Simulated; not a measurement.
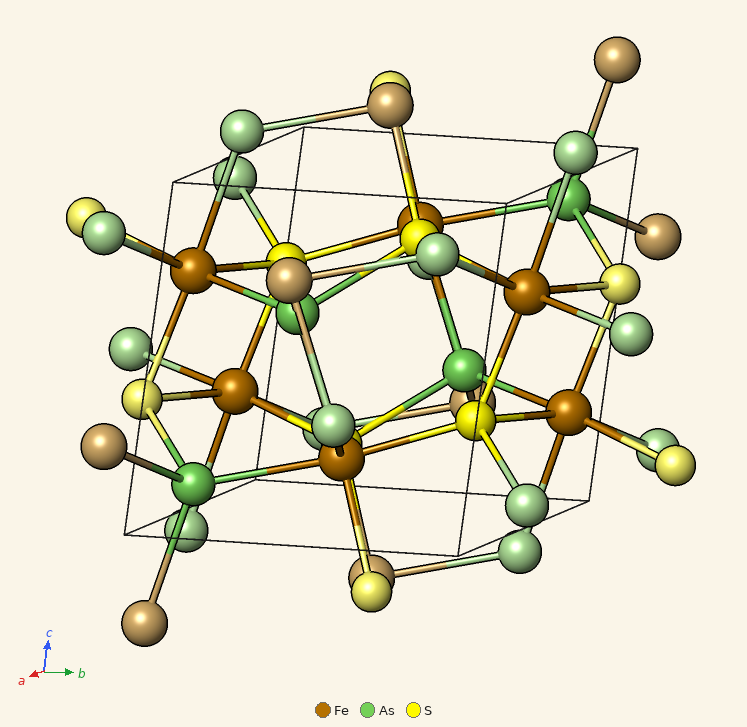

Ball-and-stick representation of a periodic structure, projected slightly off an axis. The parallelepiped is the conventional unit cell. The first bonded neighbours in the surrounding cells are also shown, in fainter colours.

FeAsS, space group P2_1/c (No. 14), a = 5.697 Å, b = 5.643 Å, c = 5.715 Å, α = 90.00°, β = 111.72°, γ = 90.00°. Origin of the cell: a structure listed in the Materials Project. Earlier steps of the study may have refined or changed the cell and positions. A calculation with the program used it as input.

This one geometry was computed with an electronic-structure code (DFT, plane waves, PAW) at four levels of theory: r2SCAN, dielectric-dependent PBE0 (fraction 1/eps_inf of PBE), PBE and LDA. It was relaxed beforehand with r2SCAN.

Which level gives the highest pressure at this volume, and what does that say about its equilibrium volume?

Highest: PBE (2.5 GPa), which points to the largest equilibrium volume. Lowest, with the smallest volume: LDA (-7.8 GPa). Levels within 0.5 GPa of each other can't be told apart.

How does the band gap change with the level of theory?

LDA: a gap of 0.70 eV, indirect; PBE: a gap of 0.71 eV, indirect; r2SCAN: a gap of 0.83 eV, indirect; dielectric-dependent PBE0 (fraction 1/eps_inf of PBE): a gap of 0.96 eV, indirect.

Collect the results in a table.

| level | cutoff (eV) | k-mesh of the run's cell | gap (eV) | pressure (GPa) |
| --- | --- | --- | --- | --- |
| r2SCAN | 500 | 6×4×6 | 0.83 | 0.0 |
| dielectric-dependent PBE0 (fraction 1/eps_inf of PBE) | 420 | 4×4×4 | 0.96 | 1.2 |
| PBE | 420 | 6×4×6 | 0.71 | 2.5 |
| LDA | 420 | 6×4×6 | 0.70 | -7.8 |

Gaps are taken on the k-mesh or band path of each run.

Timing: 4 timed runs behind this (inputs of 12 atoms) took 20 s to 9.3 min of wall time each, on 4 threads of AMD EPYC 7R43 (Zen 3). Of these: LDA single point, 20 s; PBE band structure, 38 s; r2SCAN single point, 60 s. Launch command: `dft run input.yaml --threads 4 --pin off --max-ram 7372MiB --backend cpu --events-out ev --progress --plain --runs-dir out`. Each time covers all that its run computed. The hosts were shared, and the program was a development build.
